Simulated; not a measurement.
**Single-point calculation, with input and output: TaSe₂**

System: TaSe₂ (6 atoms in the cell).
Method: DFT PBE, scalar-relativistic, plane waves, PAW, spin-polarised.

The structure derives from an entry of the Crystallography Open Database. Figures and captions count atoms from 1; the log counts them from 0 in places.

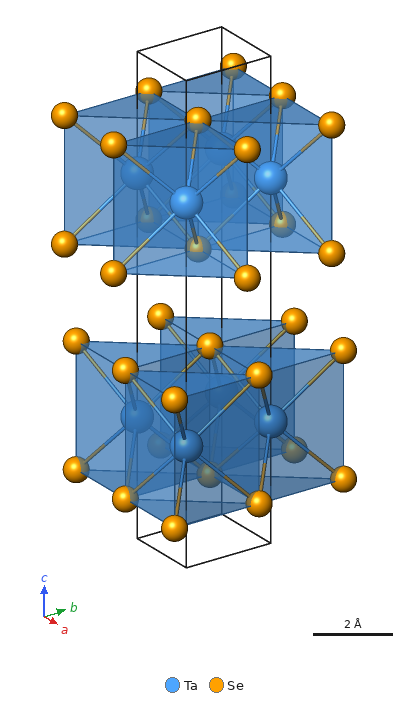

The input geometry (polyhedral view of the cell of the calculation, seen slightly off an axis; polyhedra are completed across the faces of the cell). An atom can appear more than once, as a periodic image.

### Summary

| quantity | value |
| --- | --- |
| outcome | converged |
| space group (tolerance 0.01 Å) | P6₃/mmc (194) |
| electrons treated | 90 |
| free energy | −41745.6305 eV |
| Fermi energy | 11.487 eV |
| gap on the k-point mesh | none (metallic) |
| net moment of the cell | 0.00 μB |
| integrated absolute moment | 0.00 μB |
| pressure | 3.07 GPa |
| largest force (length of the vector) | 0.092 eV/Å |
| hardware | 4 threads of Arm Neoverse V2, 24 GiB of memory available, shared host |
| wall time | 6.8 s (CPU time 26 s) |
| peak memory | 0.62 GiB |

The program warns: some starting moments were not kept. Spin–orbit coupling is left out, which matters for Ta.

### Input file
```yaml
crystal:
  lattice:
    - [3.4300012444, 0.0, 0.0]
    - [-1.7150006222, 2.9704682127, 0.0]
    - [0.0, 0.0, 12.7100000141]
  atoms:
    - { symbol: Ta, position: [0.0, 0.0, 0.25], spin: 1.0 }
    - { symbol: Ta, position: [0.0, 0.0, 0.75], spin: 1.0 }
    - { symbol: Se, position: [0.3333333333, 0.6666666667, 0.118] }
    - { symbol: Se, position: [0.6666666667, 0.3333333333, 0.618] }
    - { symbol: Se, position: [0.3333333333, 0.6666666667, 0.382] }
    - { symbol: Se, position: [0.6666666667, 0.3333333333, 0.882] }
basis:
  ecutwfc: 420
  ecutrho_ratio: 4
kpoints:
  mp_grid: { grid: [8, 8, 2] }
hamiltonian:
  xc: pbe
scf:
  occupations: { method: gaussian, width: 0.05 }
output:
  forces: true
  stress: true
  eigenvalues: true
  populations: true
magnetization:
  spin_polarized: true
```

Launch command:
```bash
dft run input.yaml --threads 4 --pin off --max-ram 8192MiB --backend cpu --events-out ev --progress --plain --runs-dir out
```

### Output
```
Engine: dft, aarch64-unknown-linux-gnu
Pseudopotentials: kind: paw
Pseudopotential: Ta, paw, valence charge 13, recommended cutoff 420 eV (normal), Ta.paw
Pseudopotential: Se, paw, valence charge 16, recommended cutoff 420 eV (normal), Se.paw
Functional definition: PBE
  parameter kappa = 0.804
  parameter beta = 0.06672455060314922
  exchange = pbe_x(kappa = kappa, mu = beta*pi^2/3)
  correlation = pbe_c(beta = beta)
Crystal: 6 atoms, lattice volume = 129.498 Å³
Basis set: ecut = 420 eV, 2515 PW (Γ), exchange–correlation on 48×48×180 points (8 copies of the dense FFT grid, shifted against one another)
Bands: 56, of which v1, the nominal top of the filled ones, is band 45 counted from 1 (44 counted from 0)
Symmetry: 24 space group operations
Space group: P63/mmc (ITA 194), of the structure as read, at distance tolerance 5.1e-5 Å
Magnetic group: BNS 194.263 (UNI 1493), of the structure as read, at distance tolerance 5.1e-5 Å
k-points: 20 of 128
Non-local potential: Ta, projectors of the file, l = 0: 3, l = 1: 2, l = 2: 2, l = 3: 1
Non-local potential: Se, projectors of the file, l = 0: 2, l = 1: 2, l = 2: 3, l = 3: 1
PAW form: soft (Blöchl's): semilocal exchange-correlation on the pseudo side does not see the compensation charge
PAW one-centre angular grid: Ta, 590 points (default); XC on 64 Gauss nodes
PAW one-centre angular grid: Se, 590 points (default); XC on 64 Gauss nodes
Initial density: superposition of atomic densities (chi_scale 0.1, normalization cell, long waves kept (reshape's long-wave potential 0.08 eV rms))
Starting moments: Σ|m| = 2 μB on 2 of 6 sites
Initial wavefunctions: pseudopotential atomic-orbital guess
Functional: x = pbe(κ = 0.804, μ = 0.2195149727645171), c = pbe(β = 0.06672455060314922)
SCF iter   1: F=—  HF=-41748.013168 eV  |F-HF|=—  |Δ(HF+E_count)|=         —  Δρ=3.35e-2 (↑2.36e-2 ↓3.35e-2)  dr2=1.49e1  dr2_m=1.54e-1  M=0.629 μB ∫|m|=0.655 μB  β_m=0.30  ethr=3.10e-3  ⟨swp⟩=6.6  Hψ=8861  notcnv=0  defer=1
Mixer restart at iter 1: flushing history
preconditioner: auto → Kerker (q_TF=auto, 2.568 Å⁻¹)  [metal: Δε(μ)=0.040 eV  Ē_g=8.865 eV  σ=0.050 eV  W_gap=0.43  n_scr=40 (ndim 8)  ℏωp=19.0 eV  f_vac=0.015  D(μ)=1.70/eV (n_scr^D=6)]
spin=Collinear: Kerker preconditioning applied to the charge; magnetization (m = ρ↑ − ρ↓) channel mixes plain (no charge-response kernel on spin).
SCF iter   2: F=—  HF=-41747.497308 eV  |F-HF|=—  |Δ(HF+E_count)|=   5.16e-1  Δρ=2.55e-2 (↑1.85e-2 ↓2.55e-2)  dr2=1.00e1  dr2_m=7.50e-2  M=0.659 μB ∫|m|=0.677 μB  β_m=0.65  ethr=3.10e-3  ⟨swp⟩=2.0  Hψ=2890  notcnv=0  defer=143
SCF iter   3: F=—  HF=-41745.395330 eV  |F-HF|=—  |Δ(HF+E_count)|=    2.10e0  Δρ=6.04e-3 (↑5.54e-3 ↓6.04e-3)  dr2=3.72e-1  dr2_m=1.15e-3  M=0.407 μB ∫|m|=0.424 μB  β_m=0.71  ethr=3.10e-3  ⟨swp⟩=3.0  Hψ=3356  notcnv=0  defer=144
SCF iter   4: F=—  HF=-41745.617917 eV  |F-HF|=—  |Δ(HF+E_count)|=   2.23e-1  Δρ=3.85e-3 (↑3.85e-3 ↓3.84e-3)  dr2=1.45e-1  dr2_m=3.47e-4  M=0.344 μB ∫|m|=0.358 μB  β_m=0.85  ethr=4.13e-4  ⟨swp⟩=3.2  Hψ=4442  notcnv=0  defer=135
SCF iter   5: F=—  HF=-41745.607953 eV  |F-HF|=—  |Δ(HF+E_count)|=   9.96e-3  Δρ=1.88e-3 (↑1.49e-3 ↓1.88e-3)  dr2=5.54e-2  dr2_m=1.16e-4  M=0.245 μB ∫|m|=0.254 μB  β_m=0.88  ethr=1.61e-4  ⟨swp⟩=3.0  Hψ=3625  notcnv=0  defer=135
SCF iter   6: F=—  HF=-41745.628244 eV  |F-HF|=—  |Δ(HF+E_count)|=   2.03e-2  Δρ=9.30e-4 (↑7.28e-4 ↓9.30e-4)  dr2=9.98e-3  dr2_m=5.32e-5  M=0.198 μB ∫|m|=0.205 μB  β_m=0.94  ethr=6.15e-5  ⟨swp⟩=2.0  Hψ=2992  notcnv=0  defer=135
SCF iter   7: F=—  HF=-41745.630023 eV  |F-HF|=—  |Δ(HF+E_count)|=   1.78e-3  Δρ=2.79e-4 (↑2.79e-4 ↓2.34e-4)  dr2=4.46e-4  dr2_m=1.83e-5  M=0.143 μB ∫|m|=0.147 μB  β_m=0.97  ethr=1.11e-5  ⟨swp⟩=2.0  Hψ=3006  notcnv=0  defer=135
SCF iter   8: F=—  HF=-41745.630372 eV  |F-HF|=—  |Δ(HF+E_count)|=   3.49e-4  Δρ=1.45e-4 (↑1.45e-4 ↓1.25e-4)  dr2=3.79e-5  dr2_m=1.70e-5  M=0.126 μB ∫|m|=0.129 μB  β_m=0.99  ethr=4.96e-7  ⟨swp⟩=2.0  Hψ=4025  notcnv=0  defer=134
SCF iter   9: F=—  HF=-41745.630452 eV  |F-HF|=—  |Δ(HF+E_count)|=   7.92e-5  Δρ=9.14e-5 (↑9.14e-5 ↓8.22e-5)  dr2=5.84e-6  dr2_m=8.51e-6  M=0.105 μB ∫|m|=0.108 μB  β_m=0.99  ethr=4.21e-8  ⟨swp⟩=2.0  Hψ=3970  notcnv=0  defer=134
SCF iter  10: F=—  HF=-41745.630487 eV  |F-HF|=—  |Δ(HF+E_count)|=   3.49e-5  Δρ=6.13e-5 (↑4.89e-5 ↓6.13e-5)  dr2=2.96e-6  dr2_m=3.31e-6  M=0.080 μB ∫|m|=0.082 μB  β_m=1.00  ethr=6.49e-9  ⟨swp⟩=3.0  Hψ=4468  notcnv=0  defer=134
SCF iter  11: F=—  HF=-41745.630507 eV  |F-HF|=—  |Δ(HF+E_count)|=   2.02e-5  Δρ=3.67e-5 (↑3.67e-5 ↓3.50e-5)  dr2=8.35e-7  dr2_m=1.39e-6  M=0.057 μB ∫|m|=0.058 μB  β_m=1.00  ethr=3.29e-9  ⟨swp⟩=2.9  Hψ=4410  notcnv=0  defer=134
SCF iter  12: F=—  HF=-41745.630522 eV  |F-HF|=—  |Δ(HF+E_count)|=   1.57e-5  Δρ=1.68e-5 (↑1.29e-5 ↓1.68e-5)  dr2=5.32e-7  dr2_m=1.89e-7  M=0.023 μB ∫|m|=0.023 μB  β_m=1.00  ethr=9.28e-10  ⟨swp⟩=3.0  Hψ=4966  notcnv=0  defer=134
SCF iter  13: F=—  HF=-41745.630525 eV  |F-HF|=—  |Δ(HF+E_count)|=   2.81e-6  Δρ=5.55e-6 (↑5.55e-6 ↓5.04e-6)  dr2=1.09e-7  dr2_m=1.00e-8  M=0.005 μB ∫|m|=0.005 μB  β_m=1.00  ethr=5.92e-10  ⟨swp⟩=3.0  Hψ=4565  notcnv=0  defer=134
SCF iter  14: F=—  HF=-41745.630525 eV  |F-HF|=—  |Δ(HF+E_count)|=   1.70e-7  Δρ=1.13e-6 (↑1.11e-6 ↓1.13e-6)  dr2=7.21e-9  dr2_m=4.74e-11  M=-0.000 μB ∫|m|=0.000 μB  β_m=1.00  ethr=1.21e-10  ⟨swp⟩=3.0  Hψ=4510  notcnv=0  defer=134
SCF iter  15: F=-41745.630525 eV  HF=-41745.630525 eV  |F-HF|=2.33e-10  |Δ(HF+E_count)|=   2.90e-9  Δρ=3.48e-7 (↑3.12e-7 ↓3.48e-7)  dr2=6.44e-10  dr2_m=8.58e-12  M=0.000 μB ∫|m|=0.000 μB  ethr=8.02e-12  ⟨swp⟩=7.8  Hψ=7908  notcnv=0
SCF 1 converged in 15 iterations: F = -41745.630525 eV  dr2 = 6.44e-10
  greatest PAW one-centre occupation: 1.000 electrons in one spin orbital (limit 2), on the Se atom at site 5 (counted from 0), in its partial waves of l = 2
```

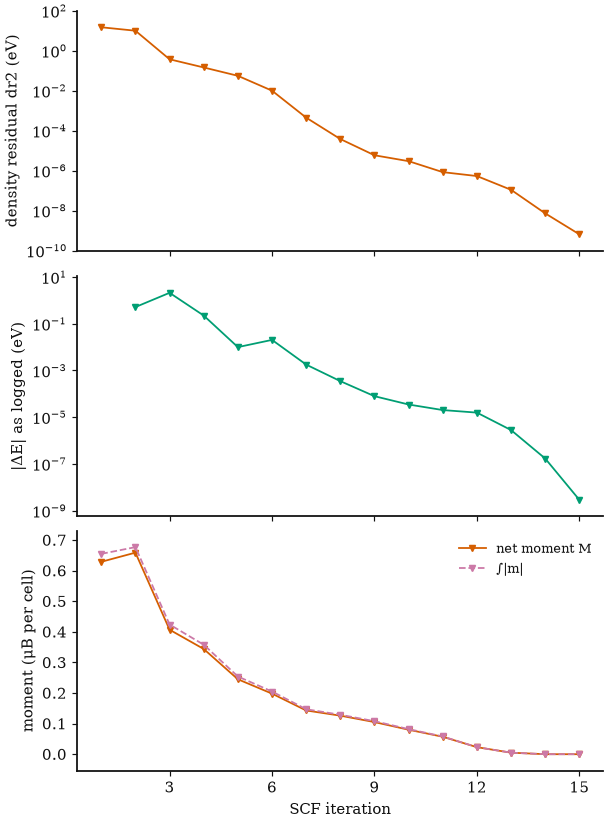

Convergence of the self-consistent field: density residual dr2, size of the energy change and magnetic moment against the SCF iteration. The residual falls at every step. The net moment goes from 0.6 to 0.0 μB per cell, and ∫|m| falls to zero.

```
WARN: the starting moments were not kept: the SCF closed with an absolute magnetisation of 2.4e-4 μB, where they sum to 2 μB in size (2 sites). That is at most 0.1 of that sum. Measured as dr2_m measures the in/out step, that magnetisation stands 3.6e-9 eV from none, at or under the dr2_threshold of 1.0e-7 eV: it is no larger than a step whose dr2_m would equal this threshold. The system may hold no moment; this SCF shows only that its start led to no more than that. To try another start: raise the starting moments (crystal.atoms[].spin, magnetization.per_species, magnetization.initial_magnetization, or on a non-collinear deck that types none of these the spinor_matrix: blocks that start its atoms; where the total moment is fixed, keep their sum and leave initial_magnetization as it is; typed ones take the place of any that the run laid by itself, positive ones on a crystal's lanthanoids without a Hubbard term where scf.initial_density.shell_occupations: [] is typed) or, if the notice of its spin-set hold's release reads "site moments contracting" or "site moments show no strong build", lengthen the hold (scf.mixing.spin_hold: { on: { confirm: 4 } }). Each may lead to a state that holds a moment. A second SCF, from the converged charge density, with the starting moments and any scf.initial_density.shell_occupations laid on it anew, would have followed, and was not run: the deck does not ask for one (magnetization.retry_lost_moments is false, the default). To let it run, set magnetization.retry_lost_moments: true and run the deck again, where that key's refused combinations let it; where memory then withholds it, that run's warning says so.
SCF converged after 15 iterations
Magnetization: 0.0002 μB (45.0001 up, 44.9999 down)
Absolute magnetization: 0.0002 μB (∫|ρ↑−ρ↓|, with the PAW one-centre terms)
Spin contamination: 0.0000 ħ² per cell (⟨S²⟩ above its minimum at these occupations)
Per-site moments (μB) at R_I (Å): [(5.5581446149618004e-5, 1.0706247048666284), (5.5581446149359876e-5, 1.0706247048666282), (4.831342880181661e-6, 1.0706247048666284), (4.831342880297925e-6, 1.0706247048666282), (4.831342880159466e-6, 1.0706247048666284), (4.8313428802232155e-6, 1.0706247048666289)]
Free energy (F): -41745.630525 eV
Harris-Foulkes:  -41745.630525 eV  (|F-HF|=2.33e-10)
Internal energy: -41745.623048 eV  (E = F + TS)
E sigma→0 (E₀):  -41745.626787 eV
Entropy (-TS):   -0.007477 eV (-1.246 meV/atom)
Fermi energy:    11.486565 eV
--- Per-component energies (eV) ---
  E_band       = -1718.317991
  E_kinetic    = 1209.231073
  E_local      = -10983.258910  (includes V_loc(G=0)·N_el)
  E_nonlocal   = -2354.442028
  E_hartree    = 5281.973487
  E_xc         = -856.065892
  E_vxc        = -803.941627  (∫ρ·V_xc dr)
  E_paw        = -24438.143504  (= ΣΔE_a)
  E_vpaw       = 650.147897  (= ΣTr[D̂ρ^β])
  E_aug_tail   = -0.001975  (compensation charges beyond the density's cutoff)
  E_ewald      = -9604.915299
  E_smearing   = -0.007477  (= −TS)
  E_closure    = 0.000000  (closes the sum)
  Σ components = -41745.630525   (vs F -41745.630525, Δ=0.00e0)
--- Forces (eV/Å), atoms counted from 1 ---
  atom   1  Ta    -0.00000000     0.00000000     0.00000000
  atom   2  Ta    -0.00000000    -0.00000000     0.00000000
  atom   3  Se     0.00000000     0.00000000    -0.09230456
  atom   4  Se     0.00000000    -0.00000000    -0.09230456
  atom   5  Se     0.00000000     0.00000000     0.09230456
  atom   6  Se    -0.00000000    -0.00000000     0.09230456
  max |Σ_I F_I| component: 5.55e-17 eV/Å
--- Stress (GPa, compression-positive) ---
        2.988250       0.000000       0.000000
       -0.000000       2.988250       0.000000
        0.000000       0.000000       3.242059
  P = ⅓ Tr σ = 3.0729 GPa (30.729 kbar)
--- Band table (eV; the first three rows and the last of 40) ---
  k-point 0 ↑: bands = ["-56.5681", "-56.5681", "-35.7589", "-35.7589", "-35.7588", "-35.7588", "-35.7585", "-35.7585", "-35.7584", "-35.7584", "-35.7421", "-35.7421", "-35.7418", "-35.7418", "-35.7413", "-35.7413", "-35.7410", "-35.7410", "-35.7345", "-35.7342", "-35.7325", "-35.7322", "-23.0711", "-23.0710", "-23.0023", "-23.0023", "-23.0023", "-23.0023", "-2.8780", "-2.5554", "-1.7877", "-1.2676", "5.2243", "6.5225", "8.6265", "9.4983", "9.4983", "9.5483", "9.5483", "10.5715", "10.5715", "10.6207", "10.6207", "11.3507", "11.6942", "12.7580", "14.5552", "14.5552", "14.6786", "14.6786", "14.8131", "14.8131", "14.8406", "14.8406", "15.7649", "16.4375"]
  k-point 1 ↑: bands = ["-56.5681", "-56.5681", "-35.7589", "-35.7589", "-35.7589", "-35.7589", "-35.7585", "-35.7585", "-35.7585", "-35.7585", "-35.7420", "-35.7420", "-35.7420", "-35.7420", "-35.7411", "-35.7411", "-35.7411", "-35.7411", "-35.7344", "-35.7344", "-35.7323", "-35.7323", "-23.0711", "-23.0711", "-23.0023", "-23.0023", "-23.0023", "-23.0023", "-2.7478", "-2.7478", "-1.5001", "-1.5001", "5.7458", "5.7458", "9.5226", "9.5226", "9.5226", "9.5226", "9.8148", "9.8148", "10.5969", "10.5969", "10.5969", "10.5969", "12.5191", "12.5191", "14.5985", "14.5985", "14.5985", "14.5985", "14.8460", "14.8460", "14.8460", "14.8460", "16.1324", "16.1324"]
  k-point 2 ↑: bands = ["-56.5668", "-56.5668", "-35.7588", "-35.7587", "-35.7586", "-35.7585", "-35.7585", "-35.7584", "-35.7582", "-35.7581", "-35.7422", "-35.7422", "-35.7419", "-35.7419", "-35.7415", "-35.7413", "-35.7412", "-35.7410", "-35.7343", "-35.7341", "-35.7323", "-35.7320", "-23.0643", "-23.0642", "-23.0351", "-23.0351", "-23.0098", "-23.0098", "-2.6779", "-2.3603", "-1.6845", "-1.1943", "5.4933", "6.7726", "8.4379", "8.7909", "8.8704", "9.6575", "9.7326", "9.8956", "10.1951", "10.3002", "10.3041", "11.3067", "11.6559", "12.2813", "14.1064", "14.4398", "14.4504", "14.7040", "14.7175", "14.7853", "14.9408", "15.2257", "16.8801", "17.4061"]
  k-point 19 ↓: bands = ["-56.5582", "-56.5582", "-35.7581", "-35.7581", "-35.7574", "-35.7574", "-35.7568", "-35.7568", "-35.7567", "-35.7567", "-35.7428", "-35.7428", "-35.7423", "-35.7423", "-35.7418", "-35.7418", "-35.7416", "-35.7416", "-35.7330", "-35.7330", "-35.7309", "-35.7309", "-23.1844", "-23.1844", "-23.1194", "-23.1194", "-23.0192", "-23.0192", "-0.9060", "-0.9060", "-0.7136", "-0.7136", "6.4747", "6.4747", "6.7217", "6.7217", "7.7935", "7.7935", "8.2233", "8.2233", "8.6199", "8.6199", "9.6634", "9.6634", "11.9873", "11.9873", "13.9242", "13.9242", "14.9112", "14.9112", "15.9040", "15.9040", "16.3630", "16.3630", "17.5868", "17.5868"]
--- Löwdin populations: 6 sites ---
  site symbol       q [e]    m [muB]
     0     Ta     12.5043     0.0001
     1     Ta     12.5043     0.0001
     2     Se     16.1554     0.0000
     3     Se     16.1554     0.0000
     4     Se     16.1554     0.0000
     5     Se     16.1554     0.0000
  spilling = 0.004107 (of n_electrons = 90.000000)
```

### File populations.tsv
```
# site	symbol	l	j	q_up	q_dn
# orbitals = lowdin
# n_electrons = 90.000000
# spilling = 0.004107
0	Ta	0_5S	-	0.987964	0.987963
0	Ta	0_6S	-	0.306802	0.306799
0	Ta	1_5P	-	2.997826	2.997825
0	Ta	2_5D	-	1.959633	1.959533
1	Ta	0_5S	-	0.987964	0.987963
1	Ta	0_6S	-	0.306802	0.306799
1	Ta	1_5P	-	2.997826	2.997825
1	Ta	2_5D	-	1.959633	1.959533
2	Se	0_4S	-	0.907679	0.907679
2	Se	1_4P	-	2.170143	2.170138
2	Se	2_3D	-	4.999891	4.999891
3	Se	0_4S	-	0.907679	0.907679
3	Se	1_4P	-	2.170143	2.170138
3	Se	2_3D	-	4.999891	4.999891
4	Se	0_4S	-	0.907679	0.907679
4	Se	1_4P	-	2.170143	2.170138
4	Se	2_3D	-	4.999891	4.999891
5	Se	0_4S	-	0.907679	0.907679
5	Se	1_4P	-	2.170143	2.170138
5	Se	2_3D	-	4.999891	4.999891
```

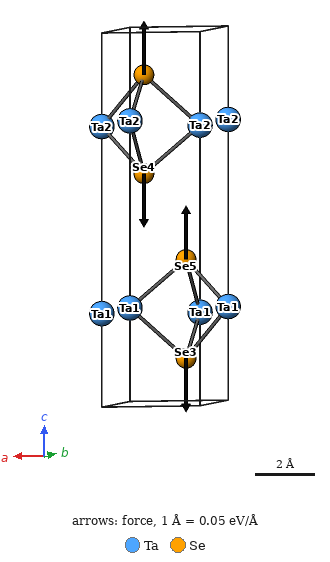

Forces on the atoms as black arrows (ball-and-stick view of the cell of the calculation, seen at an oblique angle; atoms are numbered from 1 in the order of the input). The largest act on all 4 Se atoms (0.09 eV/Å). The geometry is not a stationary point of this energy.

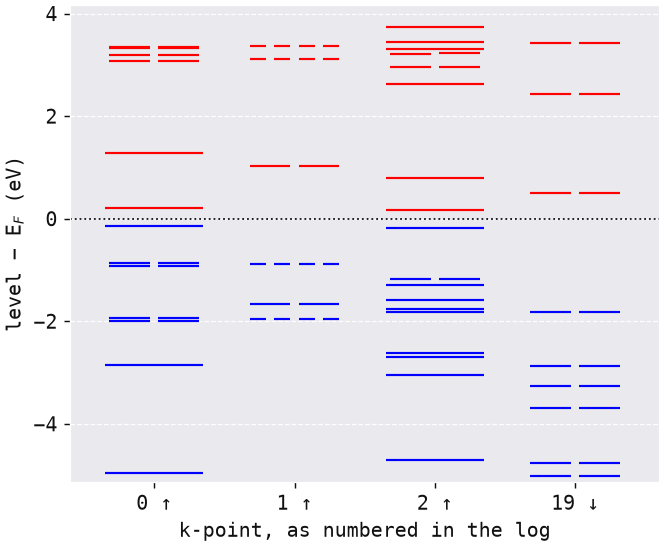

Kohn–Sham levels near the Fermi level (dotted) at the few k-points that the log prints; levels within 0.02 eV of each other stand side by side. The system is metallic on the full mesh.
